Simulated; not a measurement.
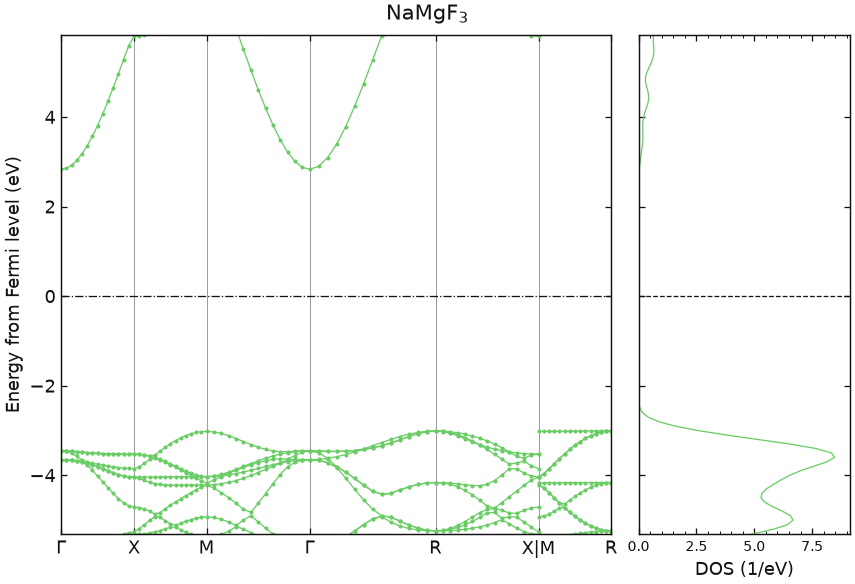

Band structure and density of states. Energies are counted from the Fermi level. The DOS curve is built from the levels of the k mesh with Gaussians 0.55 eV wide, which also blur the band edges; ripples of that width can come from the mesh.

Question: What lattice type does the k path imply?

Answer: A simple cubic lattice: the path Γ–X–M–Γ–R–X|M–R runs through the special points of its Brillouin zone.

System: cubic perovskite-type NaMgF3, space group Pm-3m (No. 221), 5 atoms in the cell.

```cif
data_structure
_symmetry_space_group_name_H-M 'Pm-3m'
_symmetry_Int_Tables_number 221
_cell_length_a 3.9508
_cell_length_b 3.9508
_cell_length_c 3.9508
_cell_angle_alpha 90.000
_cell_angle_beta 90.000
_cell_angle_gamma 90.000
_cell_volume 61.67
loop_
_atom_site_label
_atom_site_type_symbol
_atom_site_symmetry_multiplicity
_atom_site_Wyckoff_symbol
_atom_site_fract_x
_atom_site_fract_y
_atom_site_fract_z
_atom_site_occupancy
Mg1 Mg 1 b 0.50000 0.50000 0.50000 1
Na1 Na 1 a 0.00000 0.00000 0.00000 1
F1 F 3 c 0.00000 0.50000 0.50000 1
```

Method: PBEsol, built-in PAW, no spin polarisation, no spin-orbit coupling, 7×7×7 k mesh, 420 eV cutoff, Fermi-Dirac smearing of 0.05 eV.

Question: Read off the fundamental gap and say whether it is direct.

Answer: The bands leave a gap. The gap along this path is 5.84 eV and indirect, from the valence-band top at R to the conduction-band bottom at Γ; the smallest direct gap is 6.29 eV, at Γ. At M the top valence band lies only 0.01 eV lower.

Question: Where is the tallest peak of the filled states in the window?

Answer: Within the window shown, the tallest peak of the filled states lies 0.6 eV under the valence-band top, at about 8.5 states per eV and cell.

The PAW data sets were made with another functional. LDA, GGA and most meta-GGA functionals understate gaps. NaMgF3 is cubic only at high temperature; at room temperature it is distorted.

A run of the PBEsol band structure behind this (5 atoms in its input) needed 5.7 s (wall time) on one thread of Intel Xeon at 2.3 GHz. The command was `dft run input.yaml --threads 1 --pin off --max-ram 3584MiB --backend cpu --events-out ev --progress --plain --runs-dir out`. The host was shared with other jobs. The program was a development build.
